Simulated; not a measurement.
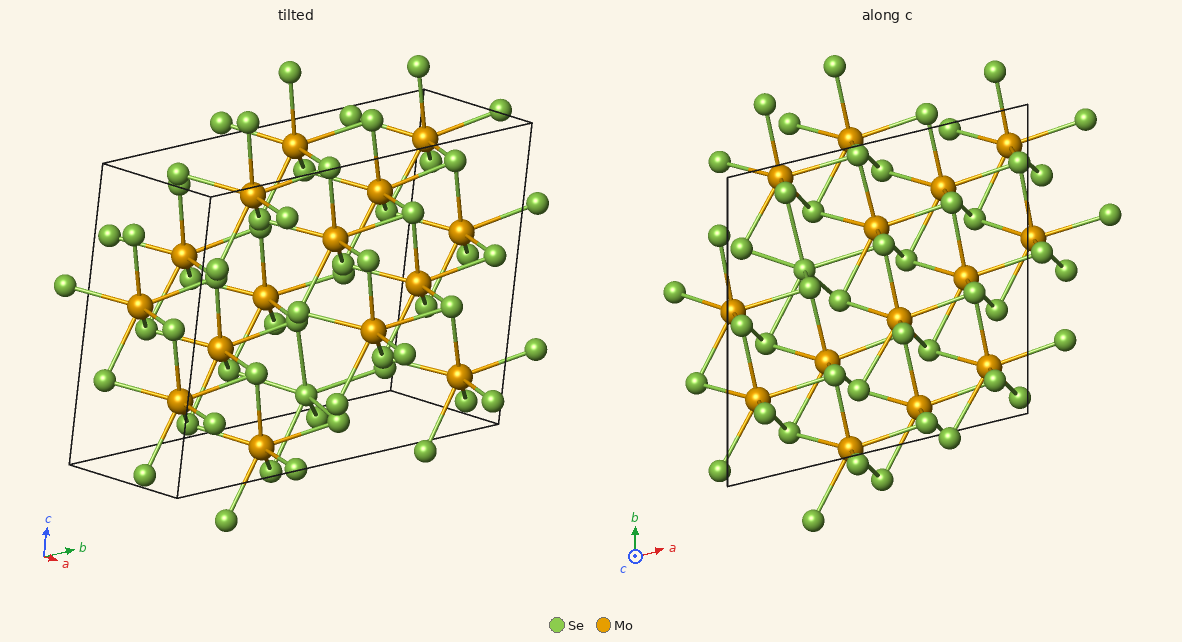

Ball-and-stick representation of a periodic structure, projected slightly off an axis and along the c axis. The parallelepiped is the simulation cell. Some atoms of the next cells are drawn as well.

Notes on the structure:

- The structure is one of Mo₄Se₉.
- Its lattice is rhombohedral (trigonal R), its space group R3 (No. 146).
- The cell has 39 atoms, namely 12 Mo, 27 Se.
- Around each Mo lie six Se in a trigonal prismatic arrangement. Some metal-metal contacts may not be counted.
- The numbers of neighbours within bonding distance are Se 3 to 6 (mean 3.1). Some metal-metal contacts may not be counted.
- The contacts within bonding distance build Mo4Se9 layers parallel to (111).

Provenance: a structure listed in the Materials Project, repeated into a supercell with a point defect put in. The atoms were relaxed in a fixed cell with the program, DFT PBE, scalar-relativistic, plane waves, PAW.

The PBE relaxation behind this (39 atoms in its input) took 4.6 min of wall time on 4 threads of AMD EPYC 7B13 (Zen 3), with a peak memory of 5.9 GiB. The host was shared, so the time is rough. The program was a development build.
